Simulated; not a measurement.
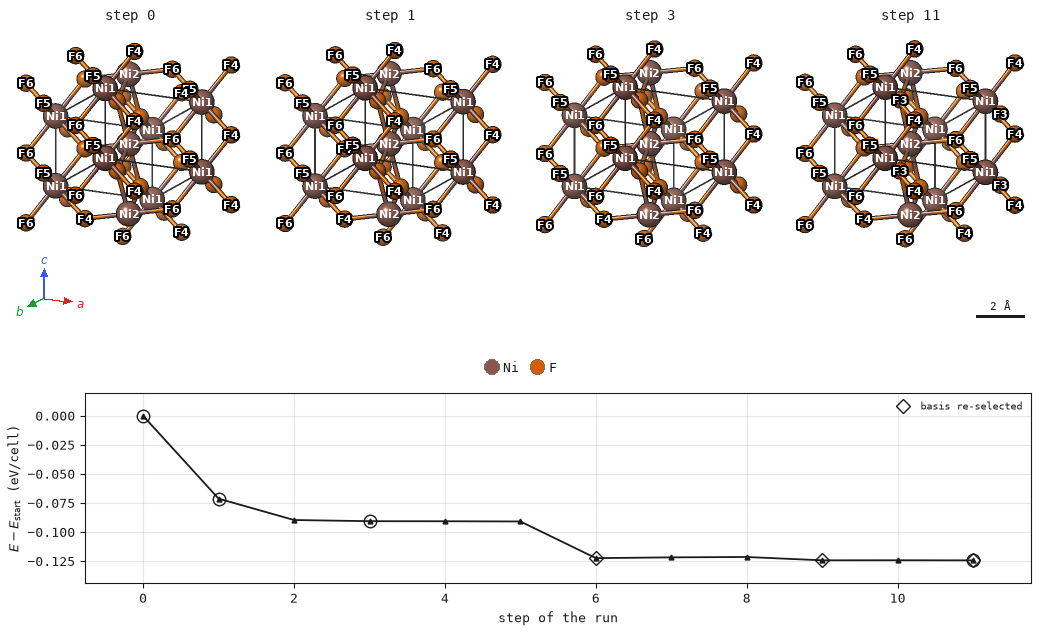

Frames of a relaxation of solid NiF2 (set up in Pnnm), marked on the history of the run. The picture is a ball-and-stick view of the cell of the calculation, seen from a free direction.

Case: ferromagnetic.

Computed with DFT PBE+U, scalar-relativistic, plane waves, PAW.

The input:
```yaml
crystal:
  lattice:
    - [4.58494077, 0.0, 0.0]
    - [0.0, 4.67632614, 0.0]
    - [0.0, 0.0, 3.0795428]
  atoms:
    - { symbol: Ni, position: [0.0, 0.0, 0.0], spin: 2.0 }
    - { symbol: Ni, position: [0.5, 0.5, 0.5], spin: 2.0 }
    - { symbol: F, position: [0.28789257, 0.31916763, 0.0] }
    - { symbol: F, position: [0.21210743, 0.81916763, 0.5] }
    - { symbol: F, position: [0.71210743, 0.68083237, 0.0] }
    - { symbol: F, position: [0.78789257, 0.18083237, 0.5] }
basis:
  ecutwfc: 420
kpoints:
  mp_grid: { grid: [6, 6, 8] }
hamiltonian:
  xc: pbe
  hubbard: { sites: [{ species: Ni, l: d, u_eff: 6.2 }] }
scf:
  occupations: { method: gaussian, width: 0.02 }
output:
  forces: true
  stress: true
  eigenvalues: true
  populations: true
magnetization:
  spin_polarized: true
relax:
  adjacent_minimum: "off"
  f_tol: 0.01
  max_steps: 60
  cell: { stress_tol: 0.05 }
```

Launched with:
```bash
dft run input.yaml --threads 1 --pin off --max-ram 2560MiB --backend cpu --events-out ev --progress --plain --runs-dir out
```

Question: What happens along the run?

Answer: The largest moves relative to the cell, 0.10 Å, are those of F3, F4, F5 and F6. F3 goes along [1 −1 0]. Ni stays in place. The drawn cell changes as follows: a 4.585 → 4.756 Å (+3.7 %), b 4.676 → 4.759 Å (+1.8 %), c 3.080 → 3.137 Å (+1.9 %); the volume changes by +7.6 %. Among the contacts that change: Ni1–F3 1.992 → 2.047 Å, Ni1–F4 2.008 → 2.049 Å. The space group (tolerance 0.01 Å) goes from Pnnm (No. 58) to P4_2/mnm (No. 136). Over 8 accepted moves (11 points after the start) the energy falls by 0.124 eV per cell of the calculation. Largest force component: 0.059 eV/Å at the start, 0.002 eV/Å at the end. Pressure: 8.57 GPa at the start and 0.01 GPa at the end. The SCF was repeated 3 times at an unchanged geometry on a basis and grid sized afresh for the cell, which shifted the energy by 31.5 meV per cell of the calculation at most. The run may lie on a higher electronic state than the lowest, so the end point isn't shown to be the ground-state structure. Energy changes below include the shifts from bases selected anew. From step 0 to 1: volume +3.2 %, energy −71.2 meV per cell of the calculation. From step 1 to 3: F atoms move most (0.07 Å), volume +3.4 %, energy −19.4 meV per cell of the calculation. From step 3 to 11: F atoms move most (0.02 Å), volume +0.8 %, energy −33.7 meV per cell of the calculation.

```csv
step,"E − E(0), meV/atom","largest force component, eV/Å","pressure, GPa","volume, Å³/atom",note
0,0.00,0.0591,8.57,11.005,
1,-11.86,0.0092,4.09,11.354,
2,-14.92,0.0218,0.19,11.704,
3,-15.09,0.0052,0.04,11.738,
4,-15.10,0.0026,-0.06,11.748,
5,-15.13,0.0005,0.00,11.742,
6,-20.39,0.0002,0.81,11.742,"same geometry, new basis"
7,-20.28,0.0001,0.10,11.821,
8,-20.22,0.0010,0.00,11.833,
9,-20.70,0.0011,0.02,11.833,"same geometry, new basis"
10,-20.69,0.0020,0.01,11.836,
11,-20.70,0.0020,0.01,11.836,"same geometry, new basis"
```

The PBE+U cell relaxation behind this (6 atoms in its input) took 4.4 min on one thread of Intel Xeon 6975P-C (Granite Rapids), with a peak memory of 0.87 GiB. The host was shared with other jobs. The program was a development build.
